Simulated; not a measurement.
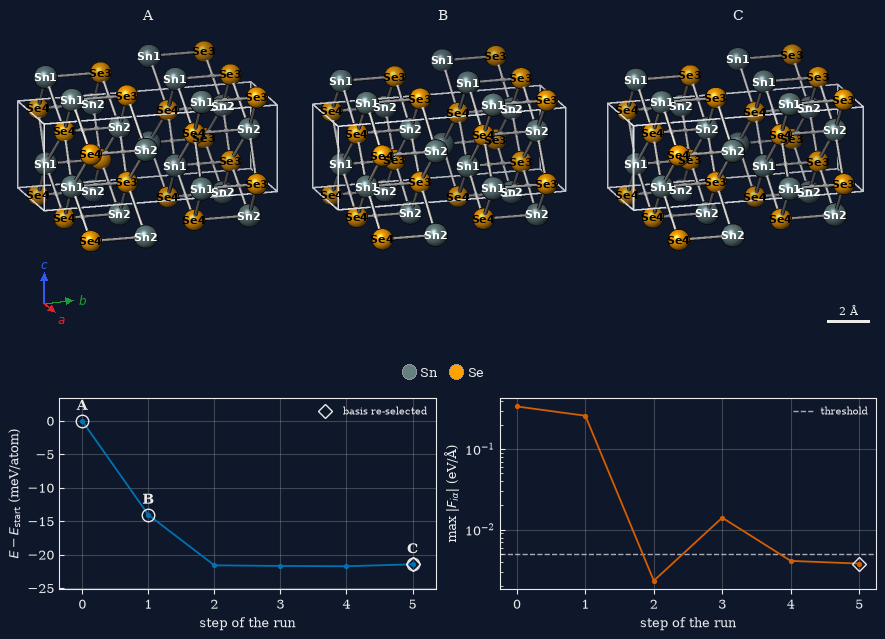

Frames of a relaxation of solid SnSe (set up in Cmcm), marked on the history of the run. A ball-and-stick model of the conventional cell (2 times the calculation's cell), seen from a free direction. Lengths and directions refer to the drawn axes.

Theory: DFT PBEsol, scalar-relativistic, plane waves, PAW.

The input:
```yaml
crystal:
  lattice:
    - [2.155, -5.8525, 0.0]
    - [2.155, 5.8525, 0.0]
    - [0.0, 0.0, 4.318]
  atoms:
    - { symbol: Sn, position: [0.88, 0.12, 0.25] }
    - { symbol: Sn, position: [0.12, 0.88, 0.75] }
    - { symbol: Se, position: [0.644, 0.356, 0.25] }
    - { symbol: Se, position: [0.356, 0.644, 0.75] }
basis:
  ecutwfc: 420
kpoints:
  mp_grid: { grid: [8, 8, 6] }
hamiltonian:
  xc: pbesol
scf:
  occupations: { method: gaussian, width: 0.02 }
output:
  forces: true
  stress: true
  eigenvalues: true
  write_density: true
  write_potential: true
  elf: true
  volumetric_format: npy
relax:
  adjacent_minimum: "off"
  f_tol: 0.005
  max_steps: 80
  cell: { stress_tol: 0.05 }
```

Run as
```bash
dft run input.yaml --threads 1 --pin off --max-ram 4096MiB --backend cpu --events-out ev --progress --plain --runs-dir out
```

Question: Describe the path.

Answer: The largest moves relative to the cell, 0.039 Å, are those of Sn1 and Sn2. Sn1 goes along +b. By element the largest moves are Sn 0.039 Å, Se 0.035 Å. The drawn cell changes as follows: a 4.310 → 4.212 Å (−2.3 %), b 11.705 → 11.543 Å (−1.4 %), c 4.318 → 4.206 Å (−2.6 %); the volume changes by −6.1 %. Some distances before and after: Sn1–Se4 3.063 → 2.983 Å, Sn1–Se3 2.762 → 2.720 Å. Among the angles between lasting bonds that change: Se4–Sn1–Se4 169.5° → 172.2°, Sn1–Se4–Sn1 169.5° → 172.2°. The space group stays Cmcm (No. 63). Over 4 accepted moves (5 points after the start) the energy falls by 21.4 meV per atom. Largest force component: 0.34 eV/Å at the start, 0.0038 eV/Å at the end. Pressure: −3.34 GPa at the start and −0.02 GPa at the end. At 1 point the geometry stayed and the basis and grid were re-selected for the new cell (energy shift of 0.3 meV per atom at most each time). The run took 77 s on 1 thread of Intel(R) Xeon(R) Platinum 8488C (Sapphire Rapids) (shared host), peak memory 0.7 GiB. Energy changes below include the shifts from bases selected anew. From step 0 to 1: Sn atoms move most (0.07 Å), volume −9.4 %, energy −14.0 meV per atom. From step 1 to 5: Sn atoms move most (0.03 Å), volume +3.6 %, energy −7.4 meV per atom.

```json
{"step": "0", "E − E(0), meV/atom": "0.00", "largest force component, eV/Å": "0.3379", "pressure, GPa": "-3.34", "volume, Å³/atom": "27.230", "note": ""}
{"step": "1", "E − E(0), meV/atom": "-14.02", "largest force component, eV/Å": "0.2594", "pressure, GPa": "2.42", "volume, Å³/atom": "24.669", "note": ""}
{"step": "2", "E − E(0), meV/atom": "-21.57", "largest force component, eV/Å": "0.0023", "pressure, GPa": "-0.23", "volume, Å³/atom": "25.686", "note": ""}
{"step": "3", "E − E(0), meV/atom": "-21.66", "largest force component, eV/Å": "0.0141", "pressure, GPa": "-0.09", "volume, Å³/atom": "25.607", "note": ""}
{"step": "4", "E − E(0), meV/atom": "-21.70", "largest force component, eV/Å": "0.0041", "pressure, GPa": "-0.02", "volume, Å³/atom": "25.562", "note": ""}
{"step": "5", "E − E(0), meV/atom": "-21.42", "largest force component, eV/Å": "0.0038", "pressure, GPa": "-0.02", "volume, Å³/atom": "25.562", "note": "same geometry, new basis"}
```
